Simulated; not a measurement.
**PtS₂ (slab): density, localisation and related maps**

Input file:

```
crystal:
  lattice:
    - [7.1666166822, 0.0, 0.0]
    - [-3.5833083411, 6.2064721059, 0.0]
    - [0.0, 0.0, 18.4127432131]
  atoms:
    - { symbol: S, position: [0.3333333333, 0.1666666667, 0.4344817015] }
    - { symbol: S, position: [0.3333333333, 0.6666666667, 0.4344817015] }
    - { symbol: S, position: [0.8333333333, 0.1666666667, 0.4344817015] }
    - { symbol: S, position: [0.8333333333, 0.6666666667, 0.4344817015] }
    - { symbol: Pt, position: [0.0, 0.0, 0.5] }
    - { symbol: Pt, position: [0.0, 0.5, 0.5] }
    - { symbol: Pt, position: [0.5, 0.0, 0.5] }
    - { symbol: Pt, position: [0.5, 0.5, 0.5] }
    - { symbol: S, position: [0.1666666667, 0.3333333333, 0.5655182985] }
    - { symbol: S, position: [0.1666666667, 0.8333333333, 0.5655182985] }
    - { symbol: S, position: [0.6666666667, 0.3333333333, 0.5655182985] }
    - { symbol: S, position: [0.6666666667, 0.8333333333, 0.5655182985] }
basis:
  ecutwfc: 420
kpoints:
  mp_grid: { grid: [3, 3, 1] }
hamiltonian:
  xc: pbe
  dispersion: d3bj
scf:
  occupations: { method: gaussian, width: 0.05 }
output:
  forces: true
  eigenvalues: true
  write_density: true
  write_potential: true
  elf: true
  volumetric_format: npy
relax:
  adjacent_minimum: "off"
  f_tol: 0.03
  max_steps: 70
  constraints: [{ sites: [0, 1, 2, 3] }]
efield:
  axis: 3
  dipole_correction: true
  ramp_width: 0.04
```

Command:

```sh
dft run input.yaml --threads 2 --pin off --max-ram 5120MiB --backend cpu --events-out ev --progress --plain --runs-dir out
```

The fields are those of the relaxed geometry.

The calculation used DFT PBE+D3(BJ), scalar-relativistic, plane waves, PAW.

Core electrons are frozen (PAW), and the valence fields are smoothed inside the atomic spheres.

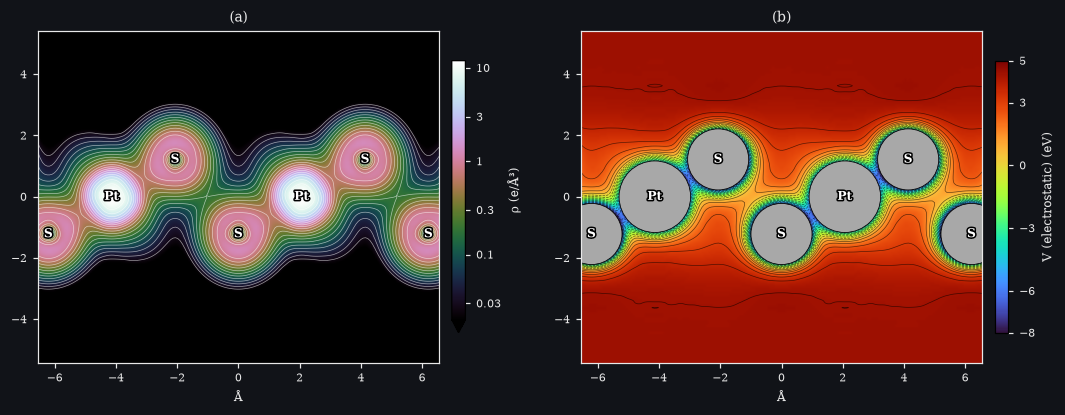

Figure 1. (a) valence charge density (pseudo); (b) electrostatic potential energy of an electron on the (110) plane of the calculation cell, a cut from vacuum to vacuum. Grey discs cover the atomic cores in the potential map.

Describe what can be read from this map.

- Atoms in the plane: S and Pt.
- Pt–S (2.40 Å): ρ at the midpoint is about 0.66 e/Å³.
- The density dies away to nearly zero in the vacuum.
- Outside the cores the potential energy rises away from the atoms and is highest in the vacuum; its zero is arbitrary.

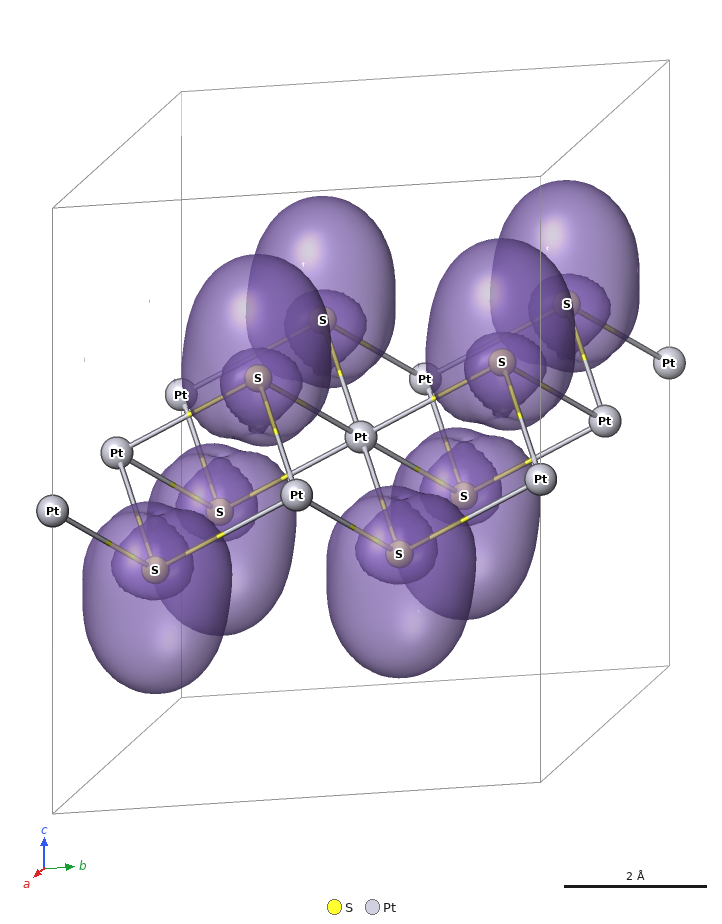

Figure 2. Isosurface of the electron localisation function at 0.7 (purple), seen slightly off an axis. Only the valence region is drawn (cores and ρ < 0.01 e/Å³ removed). Sticks mark near contacts.

Where are the electrons localised?

The ELF exceeds this value in eight regions wrapped around S (the valence shell of each), counted in one cell of 12 atoms. Counts are for one cell; the picture repeats the cell along the surface. Along the contacts the grid gives the following. Pt–S (2.40 Å): the ELF peaks at about 0.90 in the valence shell of S, 0.8 Å from its nucleus, and is about 0.45 at the midpoint.

Does the calculation make it a metal, or give it a gap?

It is gapped, with a Kohn–Sham gap of 2.0 eV on the k-point mesh (the band edges may lie off the mesh, which would make the gap smaller).

A run of the PBE+D3(BJ) relaxation behind this (12 atoms in its input) took 19 s of wall time on 2 threads of Intel Xeon Platinum 8488C (Sapphire Rapids), with a peak memory of 1.1 GiB. The host was shared, so the time is rough. The program was a development build.
